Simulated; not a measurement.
The input:

```yaml
crystal:
  lattice:
    - [0.0, 2.78915, 6.14825]
    - [2.75875, 0.0, 6.14825]
    - [2.75875, 2.78915, 0.0]
  atoms:
    - { symbol: Sr, position: [0.0, 0.0, 0.0] }
    - { symbol: As, position: [0.6388, 0.6388, 0.3612] }
    - { symbol: As, position: [0.3612, 0.3612, 0.6388] }
    - { symbol: Fe, position: [0.25, 0.25, 0.25], spin: 3.0 }
    - { symbol: Fe, position: [0.75, 0.75, 0.75], spin: 3.0 }
kpoints:
  mp_grid: { grid: [7, 7, 7] }
  band_path:
    path:
      - [0.0, 0.0, 0.0]
      - [0.5, 0.0, 0.5]
      - [0.5, 0.0557540153, 0.5557540153]
      - [0.0459093484, 0.5, 0.5459093484]
      - [0.0, 0.5, 0.5]
      - [0.0, 0.0, 0.0]
      - [0.5, 0.5, 0.0]
      - [0.9540906516, 0.5, 0.4540906516]
    npoints: 8
scf:
  occupations: { method: fermi_dirac, width: 0.05 }
hamiltonian:
  xc: lda
  pseudopotentials: { kind: all_electron, lapw: { basis_error: 0.002 } }
magnetization:
  spin_polarized: true
output:
  forces: true
  stress: true
  eigenvalues: true
```

System: SrFe$_{2}$As$_{2}$, space group Fmmm, 5 atoms in the primitive cell.

LDA, all-electron LAPW, collinear spin, no spin-orbit coupling, 7×7×7 k mesh, Fermi-Dirac smearing of 0.05 eV.

What does the calculation give for the electronic structure? The path is Γ–Y–C–D–X–Γ–Z–D1.

A metal: bands cross the Fermi level along this path. The last band that the electron count would fill rises to 0.15 eV above the Fermi level between Z and D1, leaving holes there, and the next band dips to 0.16 eV below it at Y, holding electrons: an overlap of 0.31 eV. At Γ the nearest levels lie 0.05 eV below and 0.67 eV above the Fermi level.

The run ends antiferromagnetic, with site moments up to 1.41 μB. Spin-orbit coupling is left out, which matters for As. The magnetic state is the one that this start led to; another may lie lower. The cell is at −10 GPa in this functional. Bands are joined in order of energy, so crossings between the computed points show as kinks or gaps. In reduced coordinates of the cell that was run, Y is (0.5, 0, 0.5), C is (0.5, 0.056, 0.556), D is (0.046, 0.5, 0.546), X is (0, 0.5, 0.5), Z is (0.5, 0.5, 0) and D1 is (0.954, 0.5, 0.454).

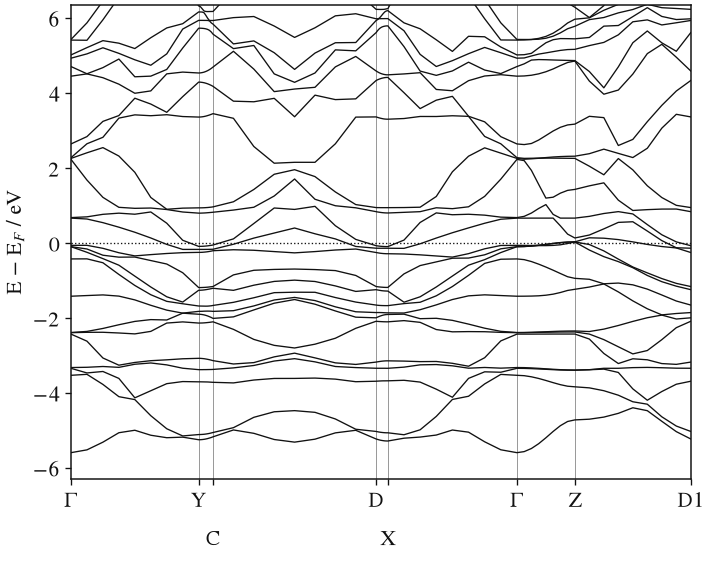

Band structure. Energies are counted from the Fermi level. The path runs straight from each named point to the next.

Timing: the LDA band structure behind this (5 atoms in its input) took 18 min of wall time on 4 threads of Intel Xeon at 2.5 GHz (Skylake/Cascade Lake), with a peak memory of 3.1 GiB. Launch command: `dft run input.yaml --threads 4 --pin off --max-ram 14336MiB --backend cpu --events-out ev --progress --plain --runs-dir out`. The host was shared with other jobs. The program was a development build.
